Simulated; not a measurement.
# Run report: Ga₈P₈N, nudged elastic band (part 2 of 2)

Continued. System: Ga₈P₈N (defect cell, 17 atoms in the cell). Method: DFT PBE, scalar-relativistic, plane waves, PAW, no spin polarisation; cutoff 420 eV, 2×2×2 k-mesh, Gaussian smearing of 0.02 eV. The structure derives from a Materials Project entry. It belongs to a series of runs on one base structure; here: climbing-image band for the jump of N by 1.40 A.

Geometry of the input (Å; fractional positions):
```
-5.5051  5.5051  0.0000
-5.5051  0.0000  5.5051
0.0000  5.5051  5.5051
Ga 0.9987  0.9986  0.5024
Ga 0.5004  0.9741  0.5124
Ga 0.9740  0.4987  0.5126
Ga 0.9996  0.9999  0.0024
Ga 0.5084  0.5097  0.4795
Ga 0.5019  1.0155  -0.0009
Ga 1.0146  0.5024  -0.0011
Ga 0.5225  0.5236  -0.0141
P  0.8740  0.8723  0.3778
P  0.3725  0.8751  0.3720
P  0.8739  0.3724  0.3718
P  0.8766  0.8771  0.8759
P  0.3239  0.3234  0.3562
P  0.3736  0.8909  0.8762
P  0.8897  0.3739  0.8765
P  0.3890  0.3899  0.8614
N  0.4630  0.4654  0.2859
```

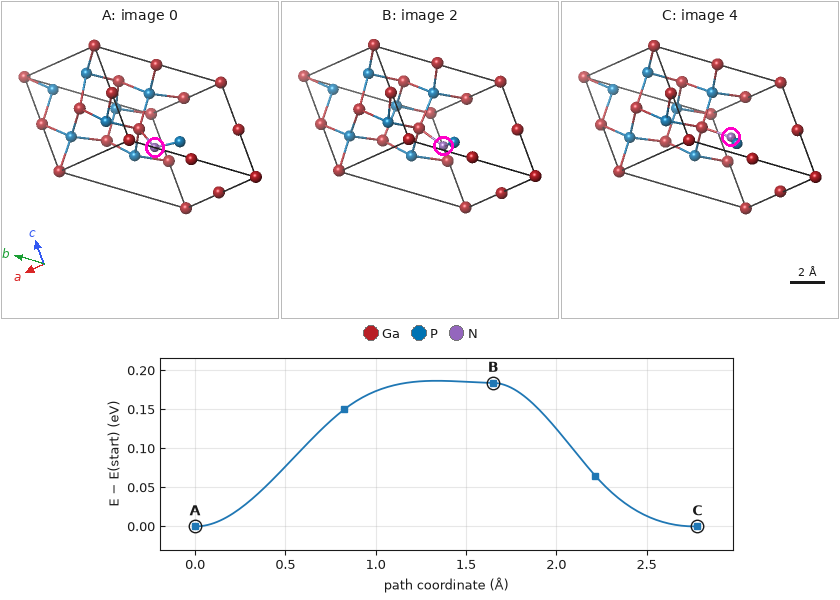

Images of the last band (counted from 0; ball-and-stick, reduced simulation cell, seen at an oblique angle), with the moving atom and its periodic copies ringed, above the energy along the path; the line is a cubic interpolation that uses the forces. The highest image is number 2, 0.184 eV above the start and 0.184 eV above the end (the climbing image); start and end have the same energy. The path is 2.78 Å long, and N17 moves most (1.40 Å). The band converged in 21 iterations.

```
SCF converged after 10 iterations
Free energy (F): -36696.708413 eV
Harris-Foulkes:  -36696.708413 eV  (|F-HF|=4.49e-8)
Internal energy: -36696.706030 eV  (E = F + TS)
E sigma→0 (E₀):  -36696.707222 eV
Entropy (-TS):   -0.002382 eV (-0.140 meV/atom)
Fermi energy:    7.258287 eV
--- Per-component energies (eV) ---
  E_band       = -479.416003
  E_kinetic    = 1621.950224
  E_local      = -17939.156968  (includes V_loc(G=0)·N_el)
  E_nonlocal   = 3718.366904
  E_hartree    = 8260.258166
  E_xc         = -1104.630342
  E_vxc        = -1026.367982  (∫ρ·V_xc dr)
  E_paw        = -20596.221047  (= ΣΔE_a)
  E_vpaw       = -3374.719915  (= ΣTr[D̂ρ^β])
  E_aug_tail   = -0.000743  (compensation charges beyond the density's cutoff)
  E_ewald      = -10657.272223
  E_smearing   = -0.002382  (= −TS)
  E_closure    = -0.000000  (closes the sum)
  Σ components = -36696.708413   (vs F -36696.708413, Δ=0.00e0)
--- Forces (eV/Å), atoms counted from 1 ---
  atom   1  Ga    -0.00219092    -0.00120125    -0.00017329
  atom   2  Ga    -0.00472402    -0.00314794     0.00446576
  atom   3  Ga    -0.00046739    -0.01175598    -0.00420343
  atom   4  Ga     0.00102371     0.00127918    -0.00004692
  atom   5  Ga    -0.01105047    -0.00061386     0.01148058
  atom   6  Ga     0.00096754     0.00016660     0.00024070
  atom   7  Ga     0.00159274     0.00116925     0.00102740
  atom   8  Ga    -0.00213864    -0.00205419    -0.00045196
  atom   9  P      0.00093061     0.00156693     0.00174700
  atom  10  P      0.00619194    -0.00084473    -0.00508894
  atom  11  P     -0.00779240     0.00374309    -0.00005286
  atom  12  P      0.00161380    -0.00003394    -0.00079694
  atom  13  P     -0.00744097     0.02878164    -0.01516407
  atom  14  P     -0.00006420    -0.00133981    -0.00236764
  atom  15  P     -0.00232305     0.00261158     0.00147094
  atom  16  P     -0.00443699     0.00364586     0.00136630
  atom  17  N      0.03034879    -0.02202502     0.00651536
  max |Σ_I F_I| component: 5.26e-5 eV/Å
--- Band table (eV; the first three rows and the last of 8) ---
  k-point 0: bands = ["-9.1173", "-7.7303", "-7.7202", "-7.7088", "-7.6983", "-7.6751", "-7.6564", "-7.6393", "-7.6270", "-7.6202", "-7.6146", "-7.6026", "-7.5971", "-7.5913", "-7.5802", "-7.5712", "-7.5678", "-7.5624", "-7.5553", "-7.5507", "-7.5450", "-7.5438", "-7.5415", "-7.5314", "-7.5237", "-7.5203", "-7.5147", "-7.4921", "-7.4889", "-7.4859", "-7.4577", "-7.4044", "-7.3642", "-7.3552", "-7.3047", "-7.2862", "-7.2301", "-7.2213", "-7.1542", "-7.1194", "-7.0286", "-5.0664", "-3.4697", "-3.4235", "-3.3903", "-2.9894", "-2.5466", "-2.5415", "-2.2356", "-0.0326", "0.1573", "0.1929", "0.3132", "0.3413", "0.4231", "2.2071", "2.9532", "3.6602", "3.9268", "4.3351", "4.3573", "4.4541", "4.8749", "5.1864", "5.3026", "5.6777", "5.7079", "5.8090", "5.8685", "5.9003", "6.2509", "6.5569", "6.6618", "6.7945", "6.9122", "8.0988", "8.3057", "8.4603", "8.5062", "8.5178", "8.5621", "8.7238", "8.7956", "9.7971", "9.9158", "10.0850", "10.8298", "11.0195", "11.1510", "11.5181", "11.5563", "11.5781"]
  k-point 1: bands = ["-9.1124", "-7.7207", "-7.7071", "-7.7023", "-7.6978", "-7.6742", "-7.6549", "-7.6500", "-7.6208", "-7.6177", "-7.6110", "-7.6032", "-7.5973", "-7.5837", "-7.5811", "-7.5790", "-7.5673", "-7.5632", "-7.5556", "-7.5544", "-7.5492", "-7.5460", "-7.5433", "-7.5370", "-7.5249", "-7.5190", "-7.5144", "-7.4961", "-7.4925", "-7.4857", "-7.4577", "-7.4076", "-7.3672", "-7.3599", "-7.3052", "-7.2872", "-7.2345", "-7.2219", "-7.1547", "-7.1200", "-7.0000", "-4.6697", "-4.2299", "-3.2828", "-3.1564", "-3.1264", "-3.0585", "-3.0534", "-2.0108", "0.2896", "0.7571", "0.7817", "0.8715", "0.8874", "2.1534", "2.2749", "3.0423", "3.2682", "3.4718", "3.5420", "3.7011", "3.8224", "3.9440", "4.0622", "4.6030", "4.8557", "4.9057", "4.9553", "5.0037", "5.7966", "5.9294", "6.1932", "6.2812", "6.6497", "7.2184", "8.8216", "9.0033", "9.1273", "9.2554", "9.3088", "9.4198", "10.6584", "10.8133", "11.2317", "11.4431", "11.5027", "11.6034", "11.6948", "11.7800", "11.8857", "12.0930", "12.4931"]
  k-point 2: bands = ["-9.1105", "-7.7276", "-7.7154", "-7.7042", "-7.6907", "-7.6684", "-7.6559", "-7.6338", "-7.6269", "-7.6182", "-7.6149", "-7.6051", "-7.5979", "-7.5896", "-7.5808", "-7.5721", "-7.5643", "-7.5627", "-7.5549", "-7.5512", "-7.5495", "-7.5443", "-7.5385", "-7.5347", "-7.5318", "-7.5240", "-7.5194", "-7.4930", "-7.4900", "-7.4883", "-7.4599", "-7.4080", "-7.3686", "-7.3577", "-7.3055", "-7.2870", "-7.2325", "-7.2248", "-7.1551", "-7.1201", "-7.0015", "-4.6586", "-4.2607", "-3.2751", "-3.1463", "-3.1241", "-3.0802", "-3.0508", "-1.9749", "0.4965", "0.6756", "0.8034", "0.8535", "0.9220", "1.7852", "2.4334", "2.8323", "3.2155", "3.4420", "3.6146", "3.7186", "3.8049", "3.9348", "4.1827", "4.6053", "4.8222", "4.8926", "4.9927", "5.1672", "5.7382", "5.9842", "6.1972", "6.2517", "6.5508", "7.4971", "8.8661", "8.9672", "9.1666", "9.2562", "9.3086", "9.5133", "10.5063", "10.7268", "11.2216", "11.4861", "11.5424", "11.6147", "11.6422", "11.6985", "11.9063", "12.1933", "12.2993"]
  k-point 7: bands = ["-9.1084", "-7.7202", "-7.7108", "-7.6991", "-7.6954", "-7.6741", "-7.6568", "-7.6393", "-7.6282", "-7.6213", "-7.6143", "-7.6031", "-7.5954", "-7.5880", "-7.5841", "-7.5735", "-7.5655", "-7.5611", "-7.5558", "-7.5522", "-7.5499", "-7.5461", "-7.5415", "-7.5390", "-7.5305", "-7.5224", "-7.5184", "-7.4923", "-7.4913", "-7.4892", "-7.4599", "-7.4143", "-7.3641", "-7.3546", "-7.3052", "-7.2869", "-7.2312", "-7.2211", "-7.1560", "-7.1204", "-6.9869", "-4.7701", "-4.2806", "-3.2458", "-3.1133", "-3.1026", "-3.0930", "-3.0672", "-1.4021", "-0.0078", "0.6543", "0.7726", "0.8874", "0.9398", "1.0005", "2.3168", "3.1501", "3.2837", "3.4790", "3.6282", "3.6989", "3.7580", "4.1949", "4.3243", "4.6960", "4.7957", "5.0040", "5.0467", "5.6150", "5.8101", "5.8585", "6.2355", "6.3957", "6.7813", "7.5573", "8.6481", "8.9896", "9.1053", "9.2129", "9.3965", "9.5075", "9.8620", "10.0178", "11.0283", "11.4611", "11.5306", "11.6014", "11.6600", "11.6944", "11.7357", "11.8382", "12.1152"]
this run last wrote the band of iteration 21 to [file]
--- NEB band (5 images, 21 band iterations, 600 SCF iterations) ---
  forward barrier  = 0.183944 eV
  backward barrier = 0.183944 eV
  lagrangian_above_aufbau_ev (what the smearing adds, to first order; not taken off the barriers): saddle image -0.001195 eV, end points -0.000000 and -0.000000 eV
  climbing image's point = of an order that was not read
  energies are F+E_penalty+E_count in eV, relative to image 0
  image     s (Å)  Δ vs image 0  max|band force component| (eV/Å)
      0    0.0000      0.000000                                 —
      1    0.8259      0.149984                          5.596e-3
  *   2    1.6518      0.183944                          2.943e-2
      3    2.2164      0.064776                          4.843e-3
      4    2.7811      0.000000                                 —
  climbing-image geometry (image 2):
  cell:  # Å, volume = 333.6796 Å³
    - [-5.5051169764, 5.5051169764, 0.0]
    - [-5.5051169764, 0.0, 5.5051169764]
    - [0.0, 5.5051169764, 5.5051169764]
  atoms:
    - { symbol: Ga, position: [0.9982921571593902, 1.0084936772479538, 0.4995793866547731] }
    - { symbol: Ga, position: [0.4957068950420018, 0.9843662308026399, 0.49893589605880384] }
    - { symbol: Ga, position: [0.9946888215303941, 0.5182279258385396, 0.5161649935426131] }
    - { symbol: Ga, position: [0.9846521803350112, 1.0113195145074736, 0.001679596106955783] }
    - { symbol: Ga, position: [0.5356880920916804, 0.48813596757680516, 0.5047012054680617] }
    - { symbol: Ga, position: [0.49566075272272414, 0.9982661857557458, -0.004584385484187603] }
    - { symbol: Ga, position: [0.9855790040271024, 0.507781008985467, 0.007077547329935596] }
    - { symbol: Ga, position: [0.4794235758212942, 0.5101906152782021, -0.025117361675824512] }
    - { symbol: P, position: [0.8674746402236527, 0.8887350341289725, 0.3762288635601031] }
    - { symbol: P, position: [0.37596550812519847, 0.8575453475320747, 0.3710261993756218] }
    - { symbol: P, position: [0.903863978202208, 0.38028625041462655, 0.3773466627456917] }
    - { symbol: P, position: [0.8682990601651995, 0.8815120465245715, 0.8740705209320406] }
    - { symbol: P, position: [0.3484624580305136, 0.3584129312634772, 0.3442183600209071] }
    - { symbol: P, position: [0.3595715508957136, 0.8835258629187863, 0.8713041303454965] }
    - { symbol: P, position: [0.8526243631002026, 0.38603528876961024, 0.8874995060208305] }
    - { symbol: P, position: [0.36041782018643853, 0.3720158827917326, 0.8661285963278877] }
    - { symbol: N, position: [0.5497806355412731, 0.320113160113321, 0.38870321312028977] }
```

### The last band as extended XYZ (Å, eV, eV/Å)
```
17
Lattice="-5.5051 5.5051 0.0000 -5.5051 0.0000 5.5051 0.0000 5.5051 5.5051" Properties=species:S:1:pos:R:3:forces:R:3 image=0 energy=-36696.89236
Ga  -10.9952    8.2634    8.2631    0.0017  -0.0010  -0.0021
Ga   -8.1171    5.5754    8.1835    0.0007   0.0005  -0.0028
Ga   -8.1075    8.1841    5.5671    0.0010   0.0010   0.0014
Ga  -11.0080    5.5165    5.5181   -0.0007   0.0021  -0.0009
Ga   -5.6048    5.4386    5.4458    0.0014   0.0062  -0.0004
Ga   -8.3532    2.7578    5.5853    0.0003  -0.0018  -0.0034
Ga   -8.3508    5.5791    2.7594   -0.0030   0.0011  -0.0009
Ga   -5.7589    2.7989    2.8051   -0.0007  -0.0035  -0.0026
P    -9.6133    6.8913    6.8819   -0.0009  -0.0059   0.0044
P    -6.8680    4.0986    6.8653   -0.0002  -0.0028   0.0011
P    -6.8609    6.8573    4.0967   -0.0026   0.0043   0.0037
P    -9.6545    9.6479    9.6507   -0.0008   0.0009  -0.0005
P    -3.5636    3.7440    3.7413   -0.0038   0.0037   0.0051
P    -6.9613    6.8805    9.7281    0.0036   0.0019   0.0013
P    -6.9564    9.7232    6.8839    0.0039   0.0004  -0.0025
P    -4.2881    6.8835    6.8885   -0.0048  -0.0027   0.0016
N    -5.1110    4.1226    4.1363    0.0049  -0.0043  -0.0025
17
Lattice="-5.5051 5.5051 0.0000 -5.5051 0.0000 5.5051 0.0000 5.5051 5.5051" Properties=species:S:1:pos:R:3:forces:R:3 image=1 energy=-36696.74237
Ga  -11.0007    8.2560    8.2985    0.0201   0.0055  -0.0006
Ga   -8.0661    5.4893    8.2008    0.0318   0.0057   0.0090
Ga   -8.2620    8.2765    5.6644    0.0241  -0.0060  -0.0103
Ga  -10.9660    5.4658    5.5647    0.0120   0.0172  -0.0032
Ga   -5.6989    5.6279    5.4600   -0.0161  -0.0288  -0.0046
Ga   -8.2303    2.7275    5.4830    0.0025   0.0110   0.0054
Ga   -8.2688    5.5215    2.7800   -0.0082   0.0231  -0.0169
Ga   -5.5083    2.6505    2.7071   -0.0116   0.0486   0.0083
P    -9.6151    6.8349    6.9797    0.0184   0.0035   0.0050
P    -6.8155    4.0871    6.8282   -0.0021  -0.0002   0.0191
P    -7.0180    7.0241    4.1276    0.0196  -0.0018  -0.0120
P    -9.6154    9.6248    9.6555    0.0101   0.0128  -0.0035
P    -3.7841    3.8291    3.8444    0.0329   0.0080  -0.0058
P    -6.8084    6.8436    9.6743    0.0141   0.0236   0.0046
P    -6.8636    9.6442    6.9565   -0.0077   0.0232  -0.0142
P    -4.1294    6.7960    6.7717   -0.0218   0.0184  -0.0129
N    -5.2245    4.5613    4.0040   -0.1182  -0.1638   0.0325
17
Lattice="-5.5051 5.5051 0.0000 -5.5051 0.0000 5.5051 0.0000 5.5051 5.5051" Properties=species:S:1:pos:R:3:forces:R:3 image=2 energy=-36696.70841
Ga  -11.0476    8.2460    8.3021   -0.0022  -0.0012  -0.0002
Ga   -8.1480    5.4756    8.1658   -0.0047  -0.0031   0.0045
Ga   -8.3288    8.3174    5.6945   -0.0005  -0.0118  -0.0042
Ga  -10.9881    5.4299    5.5767    0.0010   0.0013   0.0000
Ga   -5.6363    5.7275    5.4657   -0.0111  -0.0006   0.0115
Ga   -8.2242    2.7034    5.4703    0.0010   0.0002   0.0002
Ga   -8.2211    5.4647    2.8344    0.0016   0.0012   0.0010
Ga   -5.4479    2.5010    2.6704   -0.0021  -0.0021  -0.0005
P    -9.6681    6.8467    6.9638    0.0009   0.0016   0.0017
P    -6.7906    4.1123    6.7634    0.0062  -0.0008  -0.0051
P    -7.0694    7.0532    4.1709   -0.0078   0.0037  -0.0001
P    -9.6329    9.5919    9.6647    0.0016   0.0000  -0.0008
P    -3.8914    3.8133    3.8681   -0.0074   0.0288  -0.0152
P    -6.8434    6.7761    9.6605   -0.0001  -0.0013  -0.0024
P    -6.8190    9.5796    7.0110   -0.0023   0.0026   0.0015
P    -4.0321    6.7523    6.8161   -0.0044   0.0036   0.0014
N    -4.7889    5.1665    3.9021    0.0303  -0.0220   0.0065
17
Lattice="-5.5051 5.5051 0.0000 -5.5051 0.0000 5.5051 0.0000 5.5051 5.5051" Properties=species:S:1:pos:R:3:forces:R:3 image=3 energy=-36696.82758
Ga  -11.0735    8.3157    8.2684   -0.0215   0.0261  -0.0175
Ga   -8.2863    5.6100    8.2491   -0.0780   0.0584   0.0417
Ga   -8.2419    8.2451    5.6583    0.0336  -0.0467  -0.0200
Ga  -10.9937    5.4568    5.5484   -0.0118   0.0049  -0.0143
Ga   -5.5466    5.6767    5.4339    0.0412  -0.0378  -0.0178
Ga   -8.2345    2.7565    5.5173   -0.0138   0.0180   0.0234
Ga   -8.2387    5.4815    2.8057   -0.0175  -0.0012  -0.0147
Ga   -5.5106    2.5104    2.6995   -0.0419  -0.0027   0.0160
P    -9.7070    6.9224    6.9052   -0.0287   0.0286  -0.0299
P    -6.8525    4.2106    6.8080   -0.0394   0.0424   0.0227
P    -6.9741    6.9851    4.1397    0.0405  -0.0438  -0.0154
P    -9.6340    9.6142    9.6549   -0.0096   0.0021  -0.0040
P    -3.8258    3.6593    3.8185    0.0202  -0.0828  -0.0244
P    -6.8794    6.8227    9.6872   -0.0270   0.0149   0.0135
P    -6.8219    9.6007    6.9845   -0.0099   0.0027  -0.0130
P    -4.0610    6.8001    6.8375   -0.0239   0.0139   0.0076
N    -4.3992    5.1869    3.9842    0.1874   0.0029   0.0463
17
Lattice="-5.5051 5.5051 0.0000 -5.5051 0.0000 5.5051 0.0000 5.5051 5.5051" Properties=species:S:1:pos:R:3:forces:R:3 image=4 energy=-36696.89236
Ga  -11.0842    8.3508    8.2645   -0.0011   0.0030  -0.0009
Ga   -8.3040    5.7589    8.3103    0.0035   0.0007  -0.0026
Ga   -8.1841    8.1075    5.5671   -0.0010  -0.0010   0.0014
Ga  -11.0217    5.5028    5.5181   -0.0021   0.0007  -0.0009
Ga   -5.4386    5.6048    5.4458   -0.0062  -0.0014  -0.0004
Ga   -8.2629    2.8481    5.5853    0.0018  -0.0003  -0.0034
Ga   -8.2634    5.4901    2.7579    0.0010  -0.0017  -0.0021
Ga   -5.5754    2.6120    2.6784   -0.0005  -0.0007  -0.0028
P    -9.7232    6.9564    6.8839   -0.0004  -0.0039  -0.0025
P    -6.8835    4.2881    6.8885    0.0027   0.0048   0.0016
P    -6.8573    6.8609    4.0967   -0.0043   0.0026   0.0037
P    -9.6479    9.6545    9.6507   -0.0009   0.0008  -0.0005
P    -3.7440    3.5636    3.7413   -0.0037   0.0038   0.0051
P    -6.8805    6.9613    9.7281   -0.0019  -0.0036   0.0013
P    -6.8913    9.6133    6.8819    0.0059   0.0009   0.0044
P    -4.0986    6.8680    6.8653    0.0028   0.0002   0.0011
N    -4.1226    5.1110    4.1363    0.0043  -0.0049  -0.0025
```

### Key numbers

```json
{"quantity": "outcome", "value": "converged"}
{"quantity": "highest image above the start", "value": "0.184 eV"}
{"quantity": "highest image above the end", "value": "0.184 eV"}
{"quantity": "electrons treated", "value": "149"}
{"quantity": "hardware", "value": "4 threads of AMD EPYC (Zen 4), 16 GiB of memory available, shared host"}
{"quantity": "wall time", "value": "3.6 min (CPU time 9.3 min)"}
{"quantity": "peak memory", "value": "1.7 GiB"}
```

### Notes

The cell holds an odd number of electrons but the run has no spin polarisation. The k-point mesh may be coarse for a cell of this size, so the results may not be converged. The order of the saddle point was not checked.
